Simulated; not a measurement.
# Geometry relaxation of BP

The run: geometry relaxation of BP (F-43m, 2 atoms in the cell). Method and program: DFT, PBE, plane waves, PAW, no spin polarisation.

The structure derives from an entry of the Crystallography Open Database. Figures and captions count atoms from 1; the log counts them from 0 in places.

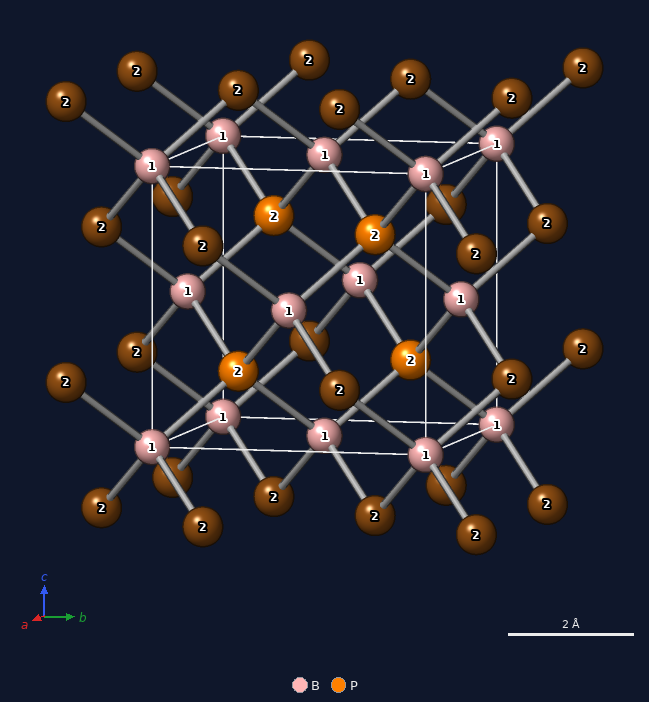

The input geometry (ball-and-stick view of the cell 4 times as large as that of the calculation, set on its symmetry axes, seen slightly off an axis; neighbours outside the cell are drawn fainter; atoms are numbered from 1 in the order of the input).

Input file
```yaml
crystal:
  lattice:
    - [0.0, 2.269, 2.269]
    - [2.269, 0.0, 2.269]
    - [2.269, 2.269, 0.0]
  atoms:
    - { symbol: B, position: [0.0, 0.0, 0.0] }
    - { symbol: P, position: [0.25, 0.25, 0.25] }
basis:
  ecutwfc: 240.0
kpoints:
  mp_grid: { grid: [10, 10, 10] }
hamiltonian:
  xc: pbe
scf:
  occupations: { method: gaussian, width: 0.02 }
output:
  forces: true
  stress: true
  eigenvalues: true
  write_density: true
  write_potential: true
  elf: true
  volumetric_format: npy
relax:
  adjacent_minimum: "off"
  f_tol: 0.005
  max_steps: 80
  cell: { stress_tol: 0.05 }
```

Hardware: 1 thread of Arm Neoverse V1, 24 GiB of memory available, shared host.

Launched with:
```bash
dft run input.yaml --threads 1 --pin off --max-ram 2560MiB --backend cpu --events-out ev --progress --plain --runs-dir out
```

Output
```
Warning: basis.ecutwfc = 240 eV is below the records' recommended 420 eV, and the density's cutoff is lower with it unless basis.ecutrho_ratio is high enough to keep the records' density cutoff: compare with a run at a higher cutoff
Engine: dft, aarch64-unknown-linux-gnu
Pseudopotentials: kind: paw
Pseudopotential: B, paw, valence charge 3, recommended cutoff 420 eV (normal), B.paw
Pseudopotential: P, paw, valence charge 5, recommended cutoff 420 eV (normal), P.paw
Functional definition: PBE
  parameter kappa = 0.804
  parameter beta = 0.06672455060314922
  exchange = pbe_x(kappa = kappa, mu = beta*pi^2/3)
  correlation = pbe_c(beta = beta)
Crystal: 2 atoms, lattice volume = 23.363 Å³
Basis set: ecut = 240 eV, 181 PW (Γ), exchange–correlation on 36×36×36 points (8 copies of the dense FFT grid, shifted against one another)
Bands: 8, of which v1, the nominal top of the filled ones, is band 4 counted from 1 (3 counted from 0)
Symmetry: 24 space group operations
Space group: F-43m (ITA 216), of the structure as read, at distance tolerance 2.9e-5 Å
k-points: 47 of 1000 (time reversal used)
Non-local potential: B, projectors of the file, l = 0: 2, l = 1: 2, l = 2: 1
Non-local potential: P, projectors of the file, l = 0: 2, l = 1: 2, l = 2: 2
PAW form: soft (Blöchl's): semilocal exchange-correlation on the pseudo side does not see the compensation charge
PAW one-centre angular grid: B, 110 points (default); XC on 64 Gauss nodes
PAW one-centre angular grid: P, 110 points (default); XC on 64 Gauss nodes
Initial density: superposition of atomic densities (neutral atoms: chi_scale 0, normalization atom), corrected by the library's trained network
Initial wavefunctions: pseudopotential atomic-orbital guess
Functional: x = pbe(κ = 0.804, μ = 0.2195149727645171), c = pbe(β = 0.06672455060314922)
SCF iter   1: F=—  HF=-912.054099 eV  |F-HF|=—  |Δ(HF+E_count)|=         —  Δρ=6.81e-3  dr2=3.94e-3  ethr=1.77e-3  ⟨swp⟩=6.2  Hψ=3374  notcnv=0
preconditioner: auto → none  [insulator: Δε(μ)=1.221 eV  Ē_g=12.818 eV  σ=0.020 eV  W_gap=1.00  n_scr=0 (ndim 8)  ℏωp=21.7 eV  f_vac=0.000  D(μ)=0.00/eV (n_scr^D=0)  ε∞_Penn≈3.9]
SCF iter   2: F=—  HF=-912.056727 eV  |F-HF|=—  |Δ(HF+E_count)|=   2.63e-3  Δρ=3.44e-3  dr2=8.06e-4  ethr=4.92e-5  ⟨swp⟩=3.0  Hψ=1118  notcnv=0
SCF iter   3: F=—  HF=-912.057587 eV  |F-HF|=—  |Δ(HF+E_count)|=   8.60e-4  Δρ=1.56e-3  dr2=8.83e-5  ethr=1.01e-5  ⟨swp⟩=2.3  Hψ=575  notcnv=0
SCF iter   4: F=—  HF=-912.057904 eV  |F-HF|=—  |Δ(HF+E_count)|=   3.16e-4  Δρ=1.68e-4  dr2=1.83e-6  ethr=1.10e-6  ⟨swp⟩=2.7  Hψ=605  notcnv=0
iter 5 did not close the SCF: its close was put off for the readings that it lacked (scf_convergence_deferred on its scf_iter line)
SCF iter   5: F=-912.057908 eV  HF=-912.057908 eV  |F-HF|=3.04e-8  |Δ(HF+E_count)|=   3.86e-6  Δρ=1.75e-5  dr2=6.25e-8  ethr=2.28e-8  ⟨swp⟩=2.0  Hψ=548  notcnv=0
SCF iter   6: F=-912.057908 eV  HF=-912.057908 eV  |F-HF|=9.78e-11  |Δ(HF+E_count)|=   3.08e-9  Δρ=1.96e-6  dr2=7.21e-10  ethr=7.81e-10  ⟨swp⟩=6.3  Hψ=2627  notcnv=0
SCF 1 converged in 6 iterations: F = -912.057908 eV  dr2 = 7.21e-10
  greatest PAW one-centre occupation: 0.796 electrons in one spin orbital (limit 2), on the P atom at site 1 (counted from 0), in its partial waves of l = 0
relax step   1: F+E_penalty+E_count = -912.05790758 eV  Δ(F+E_penalty+E_count) = +0.000e0 eV  max|allowed force component| = 3.701e-16 eV/Å  Δτ_max = 0.0000 Å  P = +1.630 GPa  Ω = 23.363 Å³  (6 SCF iters, dr2 threshold 1.00e-7 eV, accepted)
Crystal: 2 atoms, lattice volume = 23.491 Å³
Initial density: handed on by an earlier stage of this run
Initial wavefunctions: those handed on with the density
iter 1 solved again at ethr=3.69e-6 eV; its pass at ethr=3.10e-3 eV (dr2=2.96e-4 eV) is discarded
SCF iter   1: F=—  HF=-912.050866 eV  |F-HF|=—  |Δ(HF+E_count)|=         —  Δρ=9.78e-4  dr2=3.00e-4  ethr=3.69e-6  ⟨swp⟩=1.6  Hψ=3322  notcnv=0
preconditioner: auto → none  [insulator: Δε(μ)=1.242 eV  Ē_g=12.778 eV  σ=0.020 eV  W_gap=1.00  n_scr=0 (ndim 8)  ℏωp=21.7 eV  f_vac=0.000  D(μ)=0.00/eV (n_scr^D=0)  ε∞_Penn≈3.9]
SCF iter   2: F=—  HF=-912.050771 eV  |F-HF|=—  |Δ(HF+E_count)|=   9.50e-5  Δρ=2.28e-4  dr2=1.49e-5  ethr=3.69e-6  ⟨swp⟩=2.3  Hψ=556  notcnv=0
SCF iter   3: F=—  HF=-912.050766 eV  |F-HF|=—  |Δ(HF+E_count)|=   4.73e-6  Δρ=7.89e-5  dr2=1.69e-6  ethr=1.86e-7  ⟨swp⟩=2.0  Hψ=564  notcnv=0
SCF iter   4: F=-912.050766 eV  HF=-912.050766 eV  |F-HF|=2.99e-8  |Δ(HF+E_count)|=   3.87e-8  Δρ=1.37e-5  dr2=2.49e-8  ethr=2.50e-9  ⟨swp⟩=10.5  Hψ=2811  notcnv=0
SCF 2 converged in 4 iterations: F = -912.050766 eV  dr2 = 2.49e-8
relax step   2: F+E_penalty+E_count = -912.05076620 eV  Δ(F+E_penalty+E_count) = +7.141e-3 eV  max|allowed force component| = 1.237e-16 eV/Å  Δτ_max = 0.0000 Å  P = +0.592 GPa  Ω = 23.491 Å³  energy of the carried Pulay correction = -8.026e-3 eV  (4 SCF iters, dr2 threshold 2.00e-7 eV, accepted)
Crystal: 2 atoms, lattice volume = 23.565 Å³
iter 1 solved again at ethr=1.21e-6 eV; its pass at ethr=3.10e-3 eV (dr2=9.68e-5 eV) is discarded
SCF iter   1: F=—  HF=-912.046333 eV  |F-HF|=—  |Δ(HF+E_count)|=         —  Δρ=5.57e-4  dr2=9.82e-5  ethr=1.21e-6  ⟨swp⟩=1.5  Hψ=3287  notcnv=0
preconditioner: auto → none  [insulator: Δε(μ)=1.249 eV  Ē_g=12.755 eV  σ=0.020 eV  W_gap=1.00  n_scr=0 (ndim 8)  ℏωp=21.6 eV  f_vac=0.000  D(μ)=0.00/eV (n_scr^D=0)  ε∞_Penn≈3.9]
SCF iter   2: F=—  HF=-912.046302 eV  |F-HF|=—  |Δ(HF+E_count)|=   3.18e-5  Δρ=1.33e-4  dr2=5.07e-6  ethr=1.21e-6  ⟨swp⟩=2.3  Hψ=545  notcnv=0
SCF iter   3: F=—  HF=-912.046301 eV  |F-HF|=—  |Δ(HF+E_count)|=   1.09e-6  Δρ=4.66e-5  dr2=5.86e-7  ethr=6.34e-8  ⟨swp⟩=2.0  Hψ=564  notcnv=0
SCF iter   4: F=-912.046301 eV  HF=-912.046301 eV  |F-HF|=1.29e-8  |Δ(HF+E_count)|=   3.20e-8  Δρ=8.72e-6  dr2=1.01e-8  ethr=2.50e-9  ⟨swp⟩=9.7  Hψ=2649  notcnv=0
SCF 3 converged in 4 iterations: F = -912.046301 eV  dr2 = 1.01e-8
relax step   3: F+E_penalty+E_count = -912.04630060 eV  Δ(F+E_penalty+E_count) = +4.466e-3 eV  max|allowed force component| = 1.064e-16 eV/Å  Δτ_max = 0.0000 Å  P = +0.007 GPa  Ω = 23.565 Å³  energy of the carried Pulay correction = -1.263e-2 eV  (4 SCF iters, dr2 threshold 2.00e-7 eV, accepted)
Initial wavefunctions: pseudopotential atomic-orbital guess (no wavefunctions were taken with the density)
iter 1 solved again at ethr=8.08e-7 eV; its pass at ethr=3.10e-3 eV (dr2=6.46e-5 eV) is discarded
SCF iter   1: F=—  HF=-912.059823 eV  |F-HF|=—  |Δ(HF+E_count)|=         —  Δρ=1.76e-4  dr2=2.28e-6  ethr=8.08e-7  ⟨swp⟩=3.1  Hψ=4539  notcnv=0
preconditioner: auto → none  [insulator: Δε(μ)=1.252 eV  Ē_g=12.755 eV  σ=0.020 eV  W_gap=1.00  n_scr=0 (ndim 8)  ℏωp=21.6 eV  f_vac=0.000  D(μ)=0.00/eV (n_scr^D=0)  ε∞_Penn≈3.9]
SCF iter   2: F=—  HF=-912.059823 eV  |F-HF|=—  |Δ(HF+E_count)|=   5.00e-7  Δρ=8.55e-5  dr2=4.06e-7  ethr=2.85e-8  ⟨swp⟩=2.1  Hψ=554  notcnv=0
SCF iter   3: F=—  HF=-912.059824 eV  |F-HF|=—  |Δ(HF+E_count)|=   8.40e-7  Δρ=2.35e-5  dr2=3.80e-8  ethr=5.08e-9  ⟨swp⟩=2.0  Hψ=564  notcnv=0
SCF iter   4: F=—  HF=-912.059824 eV  |F-HF|=—  |Δ(HF+E_count)|=   7.02e-8  Δρ=3.56e-6  dr2=1.06e-9  ethr=4.75e-10  ⟨swp⟩=2.0  Hψ=520  notcnv=0
SCF iter   5: F=-912.059824 eV  HF=-912.059824 eV  |F-HF|=8.53e-12  |Δ(HF+E_count)|=   1.88e-9  Δρ=3.49e-7  dr2=1.21e-11  ethr=1.00e-12  ⟨swp⟩=5.4  Hψ=2172  notcnv=0
SCF 4 converged in 5 iterations: F = -912.059824 eV  dr2 = 1.21e-11
  greatest PAW one-centre occupation: 0.795 electrons in one spin orbital (limit 2), on the P atom at site 1 (counted from 0), in its partial waves of l = 0
relax step   4: F+E_penalty+E_count = -912.05982401 eV  Δ(F+E_penalty+E_count) = -1.352e-2 eV  max|allowed force component| = 1.064e-16 eV/Å  Δτ_max = 0.0000 Å  P = +0.131 GPa  Ω = 23.565 Å³  stress off target by 1.31e-1 GPa  SCF on the basis re-selected at this cell (its energy is not comparable with the rows above)  (5 SCF iters)
basis re-selected at this cell: Δ(F+E_penalty+E_count) = -1.352e-2 eV, ΔP = +0.125 GPa vs the last step (what re-selecting the basis moved, of the pressure what is left beyond the Pulay correction that the steps carried, after the strain that the cell walked since its last selection, with what the two solves' SCF thresholds leave and, on support functions, any second-order correction that the steps lacked; it is no measure of the basis error at this ecutwfc). This SCF's stress stands 1.31e-1 GPa from its target on what of the cell is left free (relax.cell.stress_tol is 5.00e-2 GPa) and its largest allowed force component is 1.06e-16 eV/Å (relax.f_tol is 5.00e-3 eV/Å): not within both, so this SCF does not close the relaxation
Crystal: 2 atoms, lattice volume = 23.581 Å³
iter 1 solved again at ethr=6.09e-8 eV; its pass at ethr=3.10e-3 eV (dr2=4.87e-6 eV) is discarded
SCF iter   1: F=—  HF=-912.058810 eV  |F-HF|=—  |Δ(HF+E_count)|=         —  Δρ=1.25e-4  dr2=4.94e-6  ethr=6.09e-8  ⟨swp⟩=1.5  Hψ=3301  notcnv=0
preconditioner: auto → none  [insulator: Δε(μ)=1.252 eV  Ē_g=12.750 eV  σ=0.020 eV  W_gap=1.00  n_scr=0 (ndim 8)  ℏωp=21.6 eV  f_vac=0.000  D(μ)=0.00/eV (n_scr^D=0)  ε∞_Penn≈3.9]
SCF iter   2: F=—  HF=-912.058807 eV  |F-HF|=—  |Δ(HF+E_count)|=   3.15e-6  Δρ=3.00e-5  dr2=2.57e-7  ethr=6.09e-8  ⟨swp⟩=2.3  Hψ=543  notcnv=0
SCF iter   3: F=-912.058807 eV  HF=-912.058807 eV  |F-HF|=4.20e-9  |Δ(HF+E_count)|=   6.39e-8  Δρ=1.02e-5  dr2=2.86e-8  ethr=5.40e-10  ⟨swp⟩=8.8  Hψ=2444  notcnv=0
SCF 5 converged in 3 iterations: F = -912.058807 eV  dr2 = 2.86e-8
relax step   5: F+E_penalty+E_count = -912.05880691 eV  Δ(F+E_penalty+E_count) = +1.017e-3 eV  max|allowed force component| = 1.006e-16 eV/Å  Δτ_max = 0.0000 Å  P = +0.006 GPa  Ω = 23.581 Å³  energy of the carried Pulay correction = -1.024e-3 eV  (3 SCF iters, dr2 threshold 4.32e-8 eV, accepted)
iter 1 solved again at ethr=9.43e-7 eV; its pass at ethr=3.10e-3 eV (dr2=7.55e-5 eV) is discarded
SCF iter   1: F=—  HF=-912.058809 eV  |F-HF|=—  |Δ(HF+E_count)|=         —  Δρ=9.87e-6  dr2=2.73e-8  ethr=9.43e-7  ⟨swp⟩=2.9  Hψ=4512  notcnv=0
eigensolver tolerance schedule: the retry pair's looser diagonalisation over-reported the residual by 2762.59 of it (diagonalisation noise at 5.29 of the residual, at the tolerance the schedule requests for it); recorded, not acted on — ethr = c·dr2/N_el stays at c = 1.0e-1
preconditioner: auto → none  [insulator: Δε(μ)=1.253 eV  Ē_g=12.750 eV  σ=0.020 eV  W_gap=1.00  n_scr=0 (ndim 8)  ℏωp=21.6 eV  f_vac=0.000  D(μ)=0.00/eV (n_scr^D=0)  ε∞_Penn≈3.9]
SCF iter   2: F=—  HF=-912.058807 eV  |F-HF|=—  |Δ(HF+E_count)|=   2.32e-6  Δρ=4.99e-6  dr2=5.90e-9  ethr=3.41e-10  ⟨swp⟩=2.6  Hψ=585  notcnv=0
SCF iter   3: F=—  HF=-912.058807 eV  |F-HF|=—  |Δ(HF+E_count)|=   1.22e-9  Δρ=2.21e-6  dr2=1.44e-9  ethr=7.38e-11  ⟨swp⟩=2.0  Hψ=559  notcnv=0
SCF iter   4: F=—  HF=-912.058807 eV  |F-HF|=—  |Δ(HF+E_count)|=  2.96e-10  Δρ=5.32e-7  dr2=4.91e-11  ethr=1.80e-11  ⟨swp⟩=2.1  Hψ=544  notcnv=0
SCF iter   5: F=-912.058807 eV  HF=-912.058807 eV  |F-HF|=3.75e-12  |Δ(HF+E_count)|=  2.06e-11  Δρ=1.78e-7  dr2=7.70e-12  ethr=1.00e-12  ⟨swp⟩=6.4  Hψ=1770  notcnv=0
SCF 6 converged in 5 iterations: F = -912.058807 eV  dr2 = 7.70e-12
relax step   6: F+E_penalty+E_count = -912.05880691 eV  Δ(F+E_penalty+E_count) = -3.719e-9 eV  max|allowed force component| = 7.517e-17 eV/Å  Δτ_max = 0.0000 Å  P = +0.016 GPa  Ω = 23.581 Å³  stress off target by 1.61e-2 GPa  SCF on the basis re-selected at this cell (its energy is not comparable with the rows above)  (5 SCF iters)
```

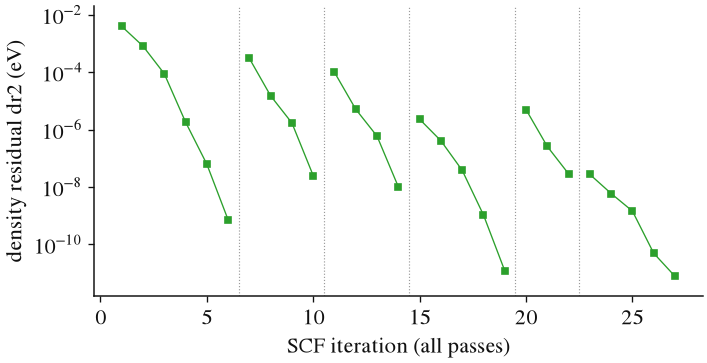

Convergence of the self-consistent field: density residual dr2 against the SCF iteration. The dotted lines part the SCF passes of the relaxation: geometry steps, rejected trials and re-solves on a re-selected basis. The 6 passes take 3 to 6 iterations each, 27 in all.

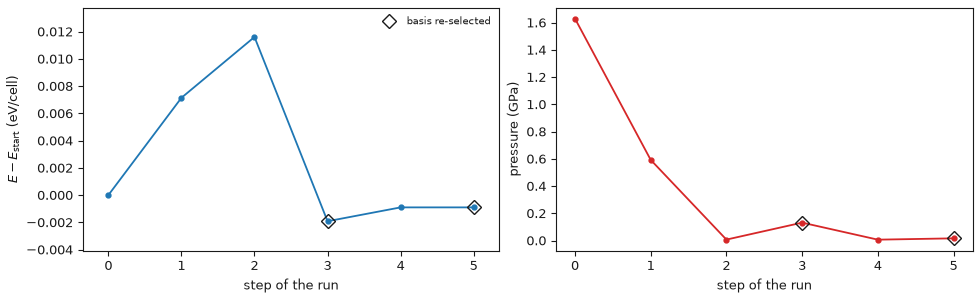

Progress of the relaxation, step by step (the first geometry is step 0 here and step 1 in the log). No atom moves by more than 0.005 Å relative to the cell. After 3 geometry steps the energy has fallen by 0.9 meV per cell of the calculation. All forces vanish by symmetry, so only the cell relaxes. The pressure goes from 1.63 to 0.02 GPa. The energy change given includes the shifts at the re-selections in mid-walk, which come without any move. A last SCF at the same geometry on a re-selected plane-wave basis shifts the energy by next to nothing (0.0 meV per cell of the calculation).

```
basis re-selected at this cell: Δ(F+E_penalty+E_count) = -3.719e-9 eV, ΔP = +0.010 GPa vs the last step (what re-selecting the basis moved, of the pressure what is left beyond the Pulay correction that the steps carried, after the strain that the cell walked since its last selection, with what the two solves' SCF thresholds leave and, on support functions, any second-order correction that the steps lacked; it is no measure of the basis error at this ecutwfc). This SCF's stress stands 1.61e-2 GPa from its target on what of the cell is left free (relax.cell.stress_tol is 5.00e-2 GPa) and its largest allowed force component is 7.52e-17 eV/Å (relax.f_tol is 5.00e-3 eV/Å): within both
SCF converged after 5 iterations
Free energy (F): -912.058807 eV
Harris-Foulkes:  -912.058807 eV  (|F-HF|=3.75e-12)
Internal energy: -912.058807 eV  (E = F + TS)
E sigma→0 (E₀):  -912.058807 eV
Fermi energy:    9.808598 eV
--- Per-component energies (eV) ---
  E_band       = 21.719227
  E_kinetic    = 121.093750
  E_local      = -67.757423  (includes V_loc(G=0)·N_el)
  E_nonlocal   = 44.763941
  E_hartree    = 17.081075
  E_xc         = -94.795201
  E_vxc        = -100.459226  (∫ρ·V_xc dr)
  E_paw        = -647.835492  (= ΣΔE_a)
  E_vpaw       = -10.083995  (= ΣTr[D̂ρ^β])
  E_aug_tail   = 0.000021  (compensation charges beyond the density's cutoff)
  E_ewald      = -284.609477
  E_smearing   = -0.000000  (= −TS)
  E_closure    = 0.000000  (closes the sum)
  Σ components = -912.058807   (vs F -912.058807, Δ=0.00e0)
--- Forces (eV/Å), atoms counted from 1 ---
  atom   1  B      0.00000000     0.00000000    -0.00000000
  atom   2  P     -0.00000000    -0.00000000    -0.00000000
  max |Σ_I F_I| component: 2.01e-16 eV/Å
--- Stress (GPa, compression-positive) ---
        0.016107      -0.000000       0.000000
        0.000000       0.016107       0.000000
        0.000000       0.000000       0.016107
  P = ⅓ Tr σ = 0.0161 GPa (0.161 kbar)
--- Band table (eV; the first three rows and the last of 47) ---
  k-point 0: bands = ["-6.1781", "9.1823", "9.1823", "9.1823", "12.5669", "12.5669", "12.5669", "16.5563"]
  k-point 1: bands = ["-5.9924", "7.8926", "8.8922", "8.8922", "12.9744", "12.9744", "13.0201", "17.0769"]
  k-point 2: bands = ["-5.4792", "5.5513", "8.3285", "8.3285", "13.1883", "13.6886", "13.6886", "18.1966"]
  k-point 46: bands = ["-1.1192", "1.0460", "3.6788", "3.8541", "13.7725", "14.5779", "17.3386", "17.8194"]
--- Relaxed structure (4 steps of the walk, 4 accepted, 2 SCFs on fresh bases) ---
  F+E_penalty+E_count = -912.05880691 eV   max|allowed force component| = 7.517e-17 eV/Å   (the final SCF, on the basis selected at the relaxed cell)
  cell:  # Å, volume = 23.5812 Å³
    - [1.082766556990313e-33, 2.27603191546651, 2.27603191546651]
    - [2.27603191546651, 2.0508872432404747e-33, 2.27603191546651]
    - [2.27603191546651, 2.27603191546651, 1.9871950928292798e-33]
  atoms:
    - { symbol: B, position: [-6.896509827301143e-34, 8.52337881220295e-34, 7.603844168562798e-34] }
    - { symbol: P, position: [0.25, 0.25, 0.25] }
```

Trajectory as extended XYZ (Å, eV, eV/Å), 6 frames, from step=1 to step=6
```
2
Lattice="0.0000 2.2690 2.2690 2.2690 0.0000 2.2690 2.2690 2.2690 0.0000" Properties=species:S:1:pos:R:3:forces:R:3 step=1 energy=-912.05791 pressure_GPa=1.63
B     0.0000    0.0000    0.0000    0.0000   0.0000   0.0000
P     1.1345    1.1345    1.1345    0.0000   0.0000   0.0000
2
Lattice="0.0000 2.2731 2.2731 2.2731 0.0000 2.2731 2.2731 2.2731 0.0000" Properties=species:S:1:pos:R:3:forces:R:3 step=2 energy=-912.05077 pressure_GPa=0.59
B     0.0000    0.0000    0.0000    0.0000   0.0000   0.0000
P     1.1366    1.1366    1.1366    0.0000   0.0000   0.0000
2
Lattice="0.0000 2.2755 2.2755 2.2755 0.0000 2.2755 2.2755 2.2755 0.0000" Properties=species:S:1:pos:R:3:forces:R:3 step=3 energy=-912.04630 pressure_GPa=0.01
B     0.0000    0.0000    0.0000    0.0000   0.0000   0.0000
P     1.1377    1.1377    1.1377    0.0000   0.0000   0.0000
2
Lattice="0.0000 2.2755 2.2755 2.2755 0.0000 2.2755 2.2755 2.2755 0.0000" Properties=species:S:1:pos:R:3:forces:R:3 step=4 energy=-912.05982 pressure_GPa=0.13
B     0.0000    0.0000    0.0000    0.0000   0.0000   0.0000
P     1.1377    1.1377    1.1377    0.0000   0.0000   0.0000
2
Lattice="0.0000 2.2760 2.2760 2.2760 0.0000 2.2760 2.2760 2.2760 0.0000" Properties=species:S:1:pos:R:3:forces:R:3 step=5 energy=-912.05881 pressure_GPa=0.01
B     0.0000    0.0000    0.0000    0.0000   0.0000   0.0000
P     1.1380    1.1380    1.1380    0.0000   0.0000   0.0000
2
Lattice="0.0000 2.2760 2.2760 2.2760 0.0000 2.2760 2.2760 2.2760 0.0000" Properties=species:S:1:pos:R:3:forces:R:3 step=6 energy=-912.05881 pressure_GPa=0.02
B     0.0000    0.0000    0.0000    0.0000   0.0000   0.0000
P     1.1380    1.1380    1.1380    0.0000   0.0000   0.0000
```

Summary

| quantity | value |
| --- | --- |
| outcome | converged |
| space group (tolerance 0.01 Å) | F-43m (216) |
| electrons treated | 8 |
| free energy | −912.0588 eV |
| Fermi energy | 9.809 eV |
| gap on the k-point mesh | 1.25 eV |
| pressure | 0.02 GPa |
| final volume | 23.58 Å³ |
| largest force (length of the vector) at the end | under 0.001 eV/Å |
| final cell | a = 3.219 Å, b = 3.219 Å, c = 3.219 Å, α = 60.00°, β = 60.00°, γ = 60.00° |
| wall time | 5.3 s |
| peak memory | 0.26 GiB |

These settings are looser than, or depart from, a standard set-up, so the numbers are not reference values for this system. The program warns: the cutoff is below the recommended one.
